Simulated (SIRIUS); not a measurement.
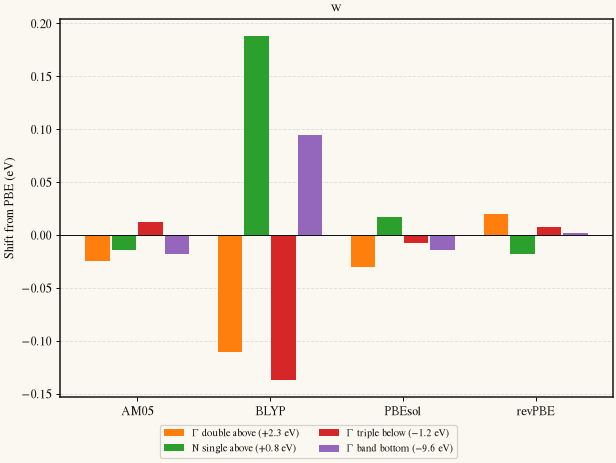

Levels near the Fermi level of bcc W, space group Im-3m, 1 atom in the primitive cell (cubic a = 3.165 Å), a metal, by five methods on one cell, as shifts from PBE. Each level is counted from the Fermi level of its run and named by k point, degeneracy (spin aside) and side; the legend gives its PBE energy; the band bottom is the lowest valence level above the core-like shells.

Which method departs most from PBE, and how?

Answer. BLYP: it moves Γ double above by −0.11 eV, N single above by +0.19 eV, Γ triple below by −0.14 eV and Γ band bottom by +0.09 eV. At these levels the other methods stay within 0.03 eV of PBE.

How does the occupied bandwidth compare?

Answer. The Fermi level lies 9.57 eV (AM05), 9.46 eV (BLYP), 9.55 eV (PBE), 9.57 eV (PBEsol) and 9.55 eV (revPBE) above the band bottom.

| method | Γ double above (eV) | N single above (eV) | Γ triple below (eV) | Γ band bottom (eV) |
| --- | --- | --- | --- | --- |
| AM05 | 2.31 | 0.77 | −1.14 | −9.57 |
| BLYP | 2.22 | 0.97 | −1.29 | −9.46 |
| PBE | 2.33 | 0.78 | −1.16 | −9.55 |
| PBEsol | 2.31 | 0.80 | −1.16 | −9.57 |
| revPBE | 2.35 | 0.76 | −1.15 | −9.55 |

Settings. AM05: all-electron FP-LAPW, 12×12×12 k mesh, Fermi-Dirac smearing of 0.05 eV (SIRIUS 7.12.0). BLYP: all-electron FP-LAPW, 12×12×12 k mesh, Fermi-Dirac smearing of 0.05 eV (SIRIUS). PBE: all-electron FP-LAPW, 12×12×12 k mesh, Fermi-Dirac smearing of 0.05 eV (SIRIUS). PBEsol: all-electron FP-LAPW, 12×12×12 k mesh, Fermi-Dirac smearing of 0.05 eV (SIRIUS 7.12.0). revPBE: all-electron FP-LAPW, 12×12×12 k mesh, Fermi-Dirac smearing of 0.05 eV (SIRIUS 7.12.0). No run carries moments or holds spin-orbit coupling.

Spin-orbit coupling is left out, which matters for W. The Fermi levels are those of this mesh and smearing.

Wall times: PBEsol equation of state, 43 s; PBE equation of state, 43 s; revPBE equation of state, 44 s; AM05 equation of state, 44 s; BLYP equation of state, 46 s. They ran on one thread of Arm Neoverse V1. The times give a sense of scale, and aren't a controlled comparison. The hosts were shared with other jobs.
